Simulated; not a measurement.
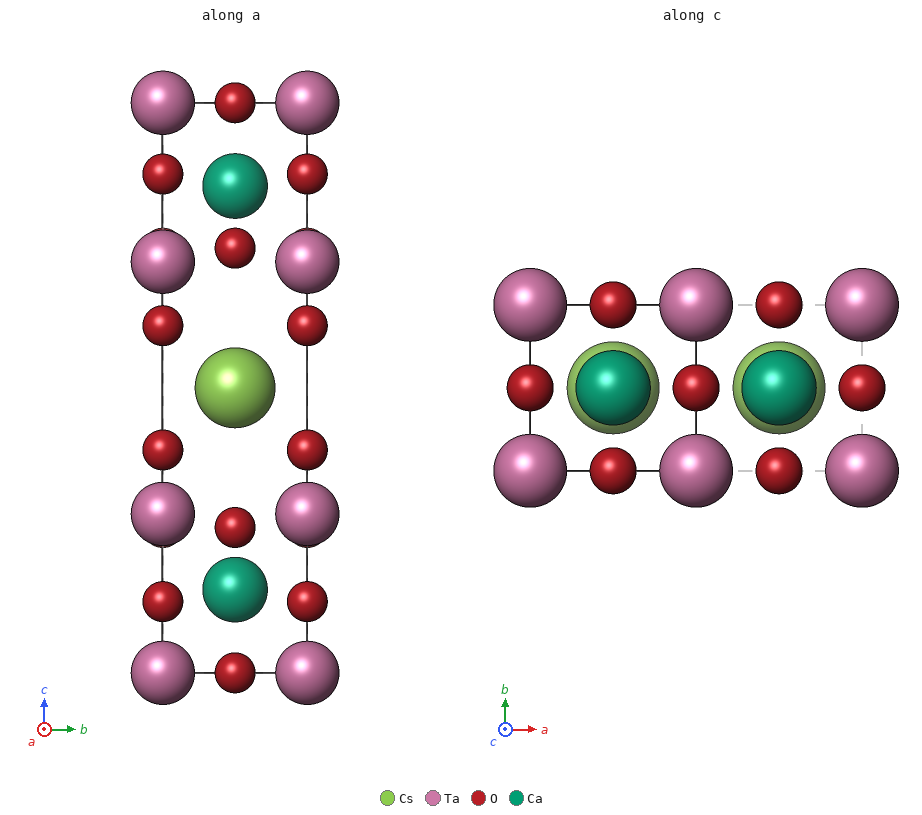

Crystal structure, spheres-only style, seen along the a axis and along the c axis. The drawing covers 2×1×1 cells, and the solid lines enclose one conventional unit cell.

CsCa$_{2}$Ta$_{3}$O$_{10}$, space group P4/mmm (No. 123), a = 3.87 Å, b = 3.87 Å, c = 15.25 Å, α = 90.00°, β = 90.00°, γ = 90.00°.

Results below were computed with DFT, PAW plane waves, PBE; the settings were a basis cut at 420 eV, 7×7×2 k-mesh, Fermi-Dirac smearing of 0.055 eV, no spin polarisation.

### Predict the gap.

A semiconductor at this level, with a gap of 2.44 eV on the k-mesh (the true edges may lie between mesh points, so the gap can be somewhat smaller).

### Which way would the volume go on relaxing?

The computed pressure is 12.6 GPa (compressed: it would expand). The stress isn't hydrostatic: its largest component is 16.4 GPa in size.

The picture shows a structure as deposited in the Crystallography Open Database; the geometry isn't optimised. It went into a calculation with the program.

At this level of theory the cell isn't at rest (compressed, at 13 GPa and forces up to 4.0 eV/Å), so its distances can differ from those at equilibrium, the more so the softer the solid.

Timing: the run behind this (16 atoms in its input) took 2.9 min of wall time on one thread (processor not recorded). The program was a development build.
